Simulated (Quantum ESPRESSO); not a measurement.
# Hf (Fm-3m) in Quantum ESPRESSO: notebook

The runs below take Hf through relaxation of cell and atoms, with PBEsol, PBEsol+D3, PBEsol+D3(BJ).

Everything below comes from runs of Quantum ESPRESSO 7.5. Logs are shortened: lines on timing, memory, paths and dates and some standing lists are left out, and cuts for length are marked.

### 1 Starting point

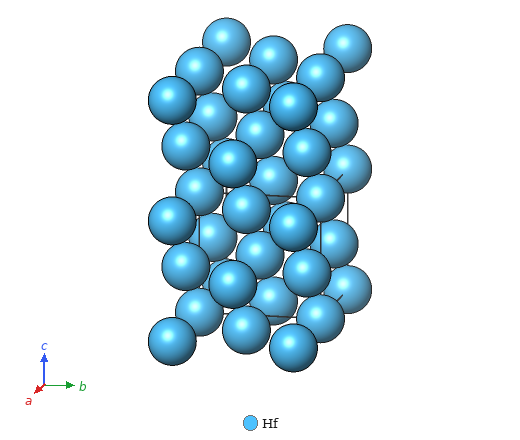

The structure, seen slightly off an axis (hafnium blue).

This isn't the form of Hf at room conditions, which is hcp.

### 2 Relaxation of cell and atoms, PBEsol

The input, run.py:

```python
import numpy as np
from ase.calculators.espresso import Espresso, EspressoProfile
from ase.io import read

atoms = read('POSCAR')

input_data = {
    'control': {'calculation': 'scf', 'prefix': 'pwscf', 'outdir': './tmp', 'tprnfor': True, 'tstress': True, 'disk_io': 'low'},
    'system': {'ecutwfc': 45.0, 'ecutrho': 360.0, 'nbnd': 12, 'occupations': 'smearing', 'smearing': 'fd', 'degauss': 0.00367493},
    'electrons': {'conv_thr': 2e-10, 'electron_maxstep': 120, 'mixing_beta': 0.5},
}
pseudopotentials = {'Hf': 'hf_pbesol_v1.uspp.F.UPF'}
profile = EspressoProfile(command='mpirun -n 2 pw.x -nk 2', pseudo_dir='pseudo')
dft = Espresso(profile=profile, input_data=input_data, pseudopotentials=pseudopotentials, kpts=(10, 10, 10), koffset=(0, 0, 0))
atoms.calc = dft

from ase.optimize import FIRE
from ase.filters import FrechetCellFilter
done = FIRE(FrechetCellFilter(atoms), trajectory='opt.traj').run(fmax=0.02, steps=30)
print('converged', done)
print('cell (A)', np.round(atoms.cell.cellpar(), 5))
print(f'energy {atoms.get_potential_energy():.8f} eV')
print('forces (eV/A)')
print(np.round(atoms.get_forces(), 6))
print('stress (eV/A^3, Voigt)')
print(np.round(atoms.get_stress(), 8))
print(f'Fermi level {dft.get_fermi_level():.4f} eV')
```

The input, POSCAR:

```
Hf
1.0
    0.0000000000      2.2200000000      2.2200000000
    2.2200000000      0.0000000000      2.2200000000
    2.2200000000      2.2200000000      0.0000000000
Hf
1
Direct
    0.0000000000      0.0000000000      0.0000000000
```

Potentials or basis: GBRV 1.5 PBEsol.

Run with:

```sh
> OMP_NUM_THREADS=1 python run.py
```

The log of the run:

```text
Step          Energy          fmax
FIRE:    0    -2156.912443        0.218130
FIRE:    1    -2156.913258        0.121498
FIRE:    2    -2156.913268        0.031454
FIRE:    3    -2156.913275        0.027786
FIRE:    4    -2156.913276        0.020859
FIRE:    5    -2156.913317        0.011811
converged True
cell (A) [ 3.12343  3.12343  3.12343 60.      60.      60.     ]
energy -2156.91331658 eV
forces (eV/A)
[[0. 0. 0.]]
stress (eV/A^3, Voigt)
[-0.00054814 -0.00054814 -0.00054814  0.          0.          0.        ]
Fermi level 15.0766 eV
```

espresso.pwi:

```text
&CONTROL
   calculation      = 'scf'
   tstress          = .true.
   tprnfor          = .true.
   outdir           = './tmp'
   prefix           = 'pwscf'
   disk_io          = 'low'
   pseudo_dir       = 'pseudo'
/
&SYSTEM
   nbnd             = 12
   ecutwfc          = 45.0
   ecutrho          = 360.0
   occupations      = 'smearing'
   degauss          = 0.00367493
   smearing         = 'fd'
   ntyp             = 1
   nat              = 1
   ibrav            = 0
/
&ELECTRONS
   electron_maxstep = 120
   conv_thr         = 2e-10
   mixing_beta      = 0.5
/
&IONS
/
&CELL
/
&FCP
/
&RISM
/
ATOMIC_SPECIES
Hf 178.49 hf_pbesol_v1.uspp.F.UPF

K_POINTS automatic
10 10 10  0 0 0

CELL_PARAMETERS angstrom
0.00000000000000 2.20859507346563 2.20859507346563
2.20859507346563 0.00000000000000 2.20859507346563
2.20859507346563 2.20859507346563 0.00000000000000

ATOMIC_POSITIONS angstrom
Hf 0.0000000000 0.0000000000 0.0000000000
```

espresso.pwo:

```text
This program is part of the open-source Quantum ESPRESSO suite
     for quantum simulation of materials; please cite
         "P. Giannozzi et al., J. Phys.:Condens. Matter 21 395502 (2009);
         "P. Giannozzi et al., J. Phys.:Condens. Matter 29 465901 (2017);
         "P. Giannozzi et al., J. Chem. Phys. 152 154105 (2020);
     in publications or presentations arising from this work. More details at

Warning: card &CELL ignored
Warning: card &FCP ignored
Warning: card &RISM ignored

     Message from routine setup:
     using ibrav=0 with symmetry is DISCOURAGED, use correct ibrav instead

     K-points division:     npool     =       2
     Subspace diagonalization in iterative solution of the eigenvalue problem:
     a serial algorithm will be used

     G-vector sticks info
     --------------------
     sticks:   dense  smooth     PW     G-vecs:    dense   smooth      PW
     Sum         859     433    151                16865     5961    1139

     Using Slab Decomposition

     bravais-lattice index     =            0
     lattice parameter (alat)  =       5.9024  a.u.
     unit-cell volume          =     145.4035 (a.u.)^3
     number of atoms/cell      =            1
     number of atomic types    =            1
     number of electrons       =        12.00
     number of Kohn-Sham states=           12
     kinetic-energy cutoff     =      45.0000  Ry
     charge density cutoff     =     360.0000  Ry
     scf convergence threshold =      2.0E-10
     mixing beta               =       0.5000
     number of iterations used =            8  plain     mixing
     Exchange-correlation= SLA  PW   PSX  PSC
                           (   1   4  10   8   0   0   0)

     celldm(1)=   5.902418  celldm(2)=   0.000000  celldm(3)=   0.000000
     celldm(4)=   0.000000  celldm(5)=   0.000000  celldm(6)=   0.000000

     crystal axes: (cart. coord. in units of alat)
               a(1) = (   0.000000   0.707107   0.707107 )
               a(2) = (   0.707107   0.000000   0.707107 )
               a(3) = (   0.707107   0.707107   0.000000 )

     reciprocal axes: (cart. coord. in units 2 pi/alat)
               b(1) = ( -0.707107  0.707107  0.707107 )
               b(2) = (  0.707107 -0.707107  0.707107 )
               b(3) = (  0.707107  0.707107 -0.707107 )

     PseudoPot. # 1 for Hf read from file:
     hf_pbesol_v1.uspp.F.UPF
     Pseudo is Ultrasoft + core correction, Zval = 12.0
     Generated by new atomic code, or converted to UPF format
     Using radial grid of  921 points,  8 beta functions with:
                l(1) =   0
                l(2) =   0
                l(3) =   0
                l(4) =   1
                l(5) =   1
                l(6) =   2
                l(7) =   2
                l(8) =   3
     Q(r) pseudized with  6 coefficients,  rinner =    1.200   1.200   1.200
                                                       1.200   1.200   1.200
                                                       1.200

     atomic species   valence    mass     pseudopotential
     Hf               12.00   178.49000     Hf( 1.00)

     48 Sym. Ops., with inversion, found

   Cartesian axes

     site n.     atom                  positions (alat units)
         1        Hf     tau(   1) = (   0.0000000   0.0000000   0.0000000  )

     number of k points=    47  Fermi-Dirac smearing, width (Ry)=  0.0037
                       cart. coord. in units 2pi/alat
        k(    1) = (   0.0000000   0.0000000   0.0000000), wk =   0.0020000
        k(    2) = (   0.0707107   0.0707107  -0.0707107), wk =   0.0160000
        k(    3) = (   0.1414214   0.1414214  -0.1414214), wk =   0.0160000
        k(    4) = (   0.2121320   0.2121320  -0.2121320), wk =   0.0160000
        k(    5) = (   0.2828427   0.2828427  -0.2828427), wk =   0.0160000
        k(    6) = (  -0.3535534  -0.3535534   0.3535534), wk =   0.0080000
[... 39 lines left out ...]
        k(   46) = (  -0.0707107  -0.3535534   0.6363961), wk =   0.0480000
[... 43 lines left out ...]
     Davidson diagonalization with overlap
     ethr =  8.17E-12,  avg # of iterations =  2.0

     negative rho (up, down):  1.110E-01 0.000E+00

     End of self-consistent calculation

          k = 0.0000 0.0000 0.0000 (   725 PWs)   bands (ev):

   -46.4777 -14.7135 -14.7135 -14.7135   7.7208  16.4850  16.4850  16.4850
    19.4126  19.4126  26.4402  30.8249

          k = 0.0707 0.0707-0.0707 (   737 PWs)   bands (ev):

   -46.4706 -14.8086 -14.7255 -14.7255   8.0823  16.1323  16.6512  16.6512
    19.2343  19.2343  27.2087  29.4446

          k = 0.1414 0.1414-0.1414 (   733 PWs)   bands (ev):

   -46.4521 -15.0507 -14.7565 -14.7565   9.0565  15.4469  16.8903  16.8903
    19.1429  19.1429  27.2591  29.4932

          k = 0.2121 0.2121-0.2121 (   751 PWs)   bands (ev):

   -46.4290 -15.3381 -14.7947 -14.7947  10.2703  15.0573  16.7075  16.7075
    19.8691  19.8691  25.9280  29.8740
[... 118 lines left out ...]
   -46.3881 -15.5105 -15.0162 -15.0162  11.6607  13.0488  16.8297  20.8860
    20.8860  21.4027  27.0965  27.0965

          k =-0.0707-0.6364 0.6364 (   741 PWs)   bands (ev):

   -46.3810 -15.5446 -15.0781 -15.0276  11.8658  13.0206  17.0508  20.6650
    22.0871  22.3845  24.5598  26.5761

          k = 0.0000-0.5657 0.5657 (   736 PWs)   bands (ev):

   -46.3794 -15.4880 -15.1925 -15.0011  12.3768  13.3718  16.4380  19.7400
    21.6248  22.4525  24.4363  27.9167

          k =-0.7071 0.0000 0.0000 (   740 PWs)   bands (ev):

   -46.3786 -15.5850 -15.0473 -15.0473  11.6436  12.8046  17.7918  21.6701
    22.3349  22.3349  25.2207  25.2207

          k = 0.2828 0.1414 0.0000 (   748 PWs)   bands (ev):

   -46.4373 -15.1385 -14.8709 -14.7910   9.8822  14.8314  16.5761  17.7095
    18.0329  20.3262  28.4977  30.4390

          k = 0.3536 0.2121-0.0707 (   743 PWs)   bands (ev):

   -46.4172 -15.3363 -14.9495 -14.8284  11.0857  14.5330  15.8082  17.5832
    18.9906  21.4621  27.2743  29.9046

          k =-0.2828-0.4243 0.5657 (   738 PWs)   bands (ev):

   -46.4009 -15.4988 -14.9951 -14.8692  12.0011  14.5867  15.4893  17.2284
    20.4362  22.4207  25.2403  28.6171

          k =-0.2121-0.3536 0.4950 (   742 PWs)   bands (ev):

   -46.3946 -15.5607 -15.0090 -14.8873  12.2639  14.5445  15.7598  17.0741
    21.2274  22.7044  24.0939  28.3231
[... 28 lines left out ...]
   -46.3871 -15.4863 -15.0678 -15.0096  12.0784  13.3383  16.0698  19.8573
    20.9189  22.5305  25.6244  27.1139

          k =-0.0707-0.4950 0.6364 (   740 PWs)   bands (ev):

   -46.3809 -15.4669 -15.1777 -15.0185  12.5888  13.5790  15.8701  19.0359
    21.6459  23.7640  23.8468  27.0436

          k = 0.0000-0.4243 0.5657 (   736 PWs)   bands (ev):

   -46.3817 -15.3613 -15.3139 -14.9809  13.2376  13.8034  15.3092  18.2921
    21.1850  22.3639  25.9963  27.0542

          k =-0.7071 0.1414 0.0000 (   734 PWs)   bands (ev):

   -46.3786 -15.5357 -15.1008 -15.0522  12.0513  13.1231  16.9345  20.1677
    22.3389  23.1704  24.6142  25.2769

          k =-0.1414-0.4243 0.7071 (   737 PWs)   bands (ev):

   -46.3847 -15.4177 -15.2009 -14.9927  13.0905  14.1516  14.6669  18.4341
    21.0084  22.9953  25.7187  26.9131

          k =-0.0707-0.3536 0.6364 (   734 PWs)   bands (ev):

   -46.3808 -15.3732 -15.2776 -15.0200  13.3419  14.1911  14.8191  17.8944
    21.5219  23.7701  24.5583  27.0090

          k =-0.7071 0.2828 0.0000 (   734 PWs)   bands (ev):

   -46.3785 -15.4047 -15.2388 -15.0602  12.9575  14.0338  15.4010  18.0068
    22.3452  24.4881  24.5215  25.2015

     the Fermi energy is    15.0766 ev

!    total energy              =    -158.53021862 Ry
     estimated scf accuracy    <          1.8E-12 Ry
     smearing contrib. (-TS)   =      -0.00079105 Ry
     internal energy E=F+TS    =    -158.52942757 Ry

     The total energy is F=E-TS. E is the sum of the following terms:
     one-electron contribution =     -17.51826540 Ry
     hartree contribution      =      13.38130425 Ry
     xc contribution           =     -75.29841796 Ry
     ewald contribution        =     -79.09404847 Ry

     convergence has been achieved in   9 iterations

     negative rho (up, down):  1.110E-01 0.000E+00

     Forces acting on atoms (cartesian axes, Ry/au):

     atom    1 type  1   force =     0.00000000    0.00000000    0.00000000

     Total force =     0.000000     Total SCF correction =     0.000000

     Computing stress (Cartesian axis) and pressure

     negative rho (up, down):  1.110E-01 0.000E+00
          total   stress  (Ry/bohr**3)                   (kbar)     P=        0.88
   0.00000597  -0.00000000  -0.00000000            0.88       -0.00       -0.00
  -0.00000000   0.00000597  -0.00000000           -0.00        0.88       -0.00
  -0.00000000  -0.00000000   0.00000597           -0.00       -0.00        0.88

=------------------------------------------------------------------------------=
   JOB DONE.
=------------------------------------------------------------------------------=
```

Run time: 29 s. Hardware: 2 MPI ranks of Arm Neoverse V2, shared host; peak memory 0.2 GiB.

Results:

* Free energy: -2156.9135 eV
* Relaxed volume: 21.55 Å³/atom
* Relaxed cell: a = 3.123 Å, b = 3.123 Å, c = 3.123 Å, α = 60.00°, β = 60.00°, γ = 60.00°
* Space group after relaxing (to 0.05 Å): Fm-3m (No. 225)
* Energy gained by relaxing: 0.9 meV/atom
* Ionic steps: 6
* Pressure after relaxing: 0.1 GPa
* Band gap on the k mesh: none (metal or under the smearing width)

The path:
```csv
step,energy change (eV),largest force (eV/Å),pressure (GPa),volume (Å³)
1,0.0000,0.0000,-1.60,21.88
2,-0.0008,0.0000,-0.90,21.74
3,-0.0008,0.0000,0.23,21.52
4,-0.0008,0.0000,0.21,21.52
5,-0.0008,0.0000,0.16,21.53
6,-0.0009,0.0000,0.09,21.55
```

Final structure:
```
Hf
1.0
     0.00000    2.20860    2.20860
     2.20860    0.00000    2.20860
     2.20860    2.20860    0.00000
Hf
1
Direct
  0.00000 0.00000 0.00000
```

Levels at points of the mesh, in eV from the Fermi level:
| k point | band 2 | band 3 | band 4 | band 5 | band 6 | band 7 | band 8 | band 9 | band 10 | band 11 |
| --- | --- | --- | --- | --- | --- | --- | --- | --- | --- | --- |
| (0.00, 0.00, 0.00) | -29.79 | -29.79 | -29.79 | -7.36 | 1.41 | 1.41 | 1.41 | 4.34 | 4.34 | 11.36 |
| (0.00, 0.00, -0.50) | -30.72 | -29.91 | -29.91 | -3.76 | 0.70 | 1.16 | 1.16 | 6.59 | 6.59 | 9.86 |
| (0.00, -0.50, -0.50) | -30.66 | -30.12 | -30.12 | -3.43 | -2.27 | 2.72 | 6.59 | 7.26 | 7.26 | 10.14 |

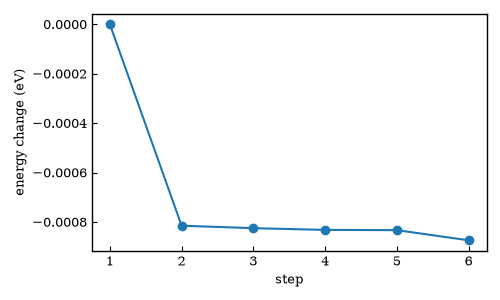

Energy along the run.

The run has no spin-orbit coupling, so splittings on Hf are missing.

### 3 Relaxation of cell and atoms, PBEsol+D3

run.py, as its differences from that of step 2:

```diff
@@ -8,3 +8,3 @@
     'control': {'calculation': 'scf', 'prefix': 'pwscf', 'outdir': './tmp', 'tprnfor': True, 'tstress': True, 'disk_io': 'low'},
-    'system': {'ecutwfc': 45.0, 'ecutrho': 360.0, 'nbnd': 12, 'occupations': 'smearing', 'smearing': 'fd', 'degauss': 0.00367493},
+    'system': {'ecutwfc': 45.0, 'ecutrho': 360.0, 'nbnd': 12, 'occupations': 'smearing', 'smearing': 'fd', 'degauss': 0.00367493, 'vdw_corr': 'grimme-d3', 'dftd3_version': 3},
     'electrons': {'conv_thr': 2e-10, 'electron_maxstep': 120, 'mixing_beta': 0.5},
@@ -16,5 +16,5 @@
 
-from ase.optimize import FIRE
+from ase.optimize import BFGS
 from ase.filters import FrechetCellFilter
-done = FIRE(FrechetCellFilter(atoms), trajectory='opt.traj').run(fmax=0.02, steps=30)
+done = BFGS(FrechetCellFilter(atoms), trajectory='opt.traj').run(fmax=0.02, steps=30)
 print('converged', done)
```

POSCAR is that of step 2.

Potentials or basis: GBRV 1.5 PBEsol.

Run with:

```sh
> OMP_NUM_THREADS=1 python run.py
```

It took 16 s on 2 MPI ranks of Arm Neoverse V2, shared host; peak memory 0.22 GiB.

Results (log left out):

| Item | Value |
| --- | --- |
| Free energy | -2157.2153 eV |
| Relaxed volume | 21.02 Å³/atom |
| Relaxed cell | a = 3.098 Å, b = 3.098 Å, c = 3.098 Å, α = 60.00°, β = 60.00°, γ = 60.00° |
| Space group after relaxing (to 0.05 Å) | Fm-3m (No. 225) |
| Energy gained by relaxing | 10.0 meV/atom |
| Ionic steps | 3 |
| Pressure after relaxing | 0.1 GPa |
| Band gap on the k mesh | none (metal or under the smearing width) |

Step by step:
```csv
step,energy change (eV),largest force (eV/Å),pressure (GPa),volume (Å³)
1,0.0000,0.0000,-4.27,21.88
2,-0.0090,0.0000,-1.65,21.34
3,-0.0100,0.0000,0.07,21.02
```

Final structure:
```
CELL_PARAMETERS angstrom
0.00000 2.19057 2.19057
2.19057 0.00000 2.19057
2.19057 2.19057 0.00000
ATOMIC_POSITIONS crystal
Hf 0.00000 0.00000 0.00000
```

Levels at points of the mesh, in eV from the Fermi level:
| k point | band 4 | band 5 | band 6 | band 7 | band 8 | band 9 |
| --- | --- | --- | --- | --- | --- | --- |
| (0.00, 0.00, 0.00) | -29.70 | -7.44 | 1.42 | 1.42 | 1.42 | 4.44 |
| (0.00, 0.00, -0.50) | -29.83 | -3.83 | 0.80 | 1.16 | 1.16 | 6.76 |
| (0.00, -0.50, -0.50) | -30.06 | -3.54 | -2.37 | 2.86 | 6.77 | 7.46 |

Caveat: pairwise dispersion overbinds metals, which lowers pressure and volume.

### 4 Relaxation of cell and atoms, PBEsol+D3(BJ)

run.py, as its differences from that of step 3:

```diff
@@ -8,3 +8,3 @@
     'control': {'calculation': 'scf', 'prefix': 'pwscf', 'outdir': './tmp', 'tprnfor': True, 'tstress': True, 'disk_io': 'low'},
-    'system': {'ecutwfc': 45.0, 'ecutrho': 360.0, 'nbnd': 12, 'occupations': 'smearing', 'smearing': 'fd', 'degauss': 0.00367493, 'vdw_corr': 'grimme-d3', 'dftd3_version': 3},
+    'system': {'ecutwfc': 45.0, 'ecutrho': 360.0, 'nbnd': 12, 'occupations': 'smearing', 'smearing': 'fd', 'degauss': 0.00367493, 'vdw_corr': 'grimme-d3', 'dftd3_version': 4},
     'electrons': {'conv_thr': 2e-10, 'electron_maxstep': 120, 'mixing_beta': 0.5},
@@ -16,5 +16,5 @@
 
-from ase.optimize import BFGS
+from ase.optimize import FIRE
 from ase.filters import FrechetCellFilter
-done = BFGS(FrechetCellFilter(atoms), trajectory='opt.traj').run(fmax=0.02, steps=30)
+done = FIRE(FrechetCellFilter(atoms), trajectory='opt.traj').run(fmax=0.02, steps=30)
 print('converged', done)
```

POSCAR is that of step 3.

Run with:

```sh
> OMP_NUM_THREADS=1 python run.py
```

It took 37 s on 2 MPI ranks of Arm Neoverse V2, shared host; peak memory 0.22 GiB.

The run converged. Its results:

* Free energy: -2157.4149 eV
* Relaxed volume: 20.91 Å³/atom
* Relaxed cell: a = 3.092 Å, b = 3.092 Å, c = 3.092 Å, α = 60.00°, β = 60.00°, γ = 60.00°
* Space group after relaxing (to 0.05 Å): Fm-3m (No. 225)
* Energy gained by relaxing: 13.6 meV/atom
* Ionic steps: 7
* Pressure after relaxing: 0.0 GPa
* Band gap on the k mesh: none (metal or under the smearing width)

The path:
```csv
step,energy change (eV),largest force (eV/Å),pressure (GPa),volume (Å³)
1,0.0000,0.0000,-4.96,21.88
2,-0.0099,0.0000,-2.85,21.44
3,-0.0129,0.0000,0.82,20.77
4,-0.0130,0.0000,0.72,20.79
5,-0.0133,0.0000,0.54,20.82
6,-0.0135,0.0000,0.29,20.86
7,-0.0136,0.0000,0.02,20.91
```

Final structure:
```cif
data_structure
_symmetry_space_group_name_H-M 'P 1'
_symmetry_Int_Tables_number 1
_cell_length_a 3.0923
_cell_length_b 3.0923
_cell_length_c 3.0923
_cell_angle_alpha 60.000
_cell_angle_beta 60.000
_cell_angle_gamma 60.000
_cell_volume 20.91
loop_
_atom_site_label
_atom_site_type_symbol
_atom_site_fract_x
_atom_site_fract_y
_atom_site_fract_z
_atom_site_occupancy
Hf1 Hf 0.00000 0.00000 0.00000 1
```

Levels at points of the mesh, in eV from the Fermi level:
| k point | band 4 | band 5 | band 6 | band 7 | band 8 | band 9 |
| --- | --- | --- | --- | --- | --- | --- |
| (0.00, 0.00, 0.00) | -29.68 | -7.45 | 1.42 | 1.42 | 1.42 | 4.46 |
| (0.00, 0.00, -0.50) | -29.82 | -3.85 | 0.82 | 1.16 | 1.16 | 6.80 |
| (0.00, -0.50, -0.50) | -30.05 | -3.56 | -2.39 | 2.90 | 6.81 | 7.51 |

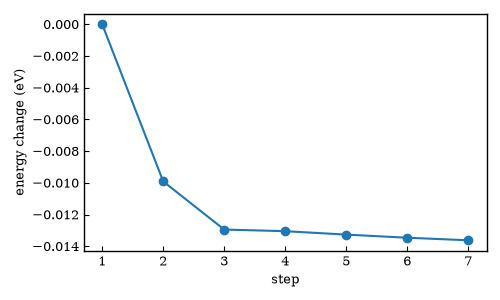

Energy along the run.

Caveat: pairwise dispersion overbinds metals, which lowers pressure and volume.

### 5 Overview

```tsv
level	ASE optimiser	gap on the mesh (eV)	pressure (GPa)	relaxed volume (Å³/atom)
PBEsol	FIRE	none	0.1	21.55
PBEsol+D3	BFGS	none	0.1	21.02
PBEsol+D3(BJ)	FIRE	none	0.0	20.91
```

Alike in all rows: task relaxation of cell and atoms; potentials or basis GBRV 1.5 PBEsol; no spin polarisation; cell relaxed; k mesh 10 × 10 × 10; cutoff (eV) 612; smearing fermi-dirac 0.05 eV.

Caveats: pairwise dispersion overbinds metals, which lowers pressure and volume (some runs).

Absolute energies hang on the potentials; compare differences alone.
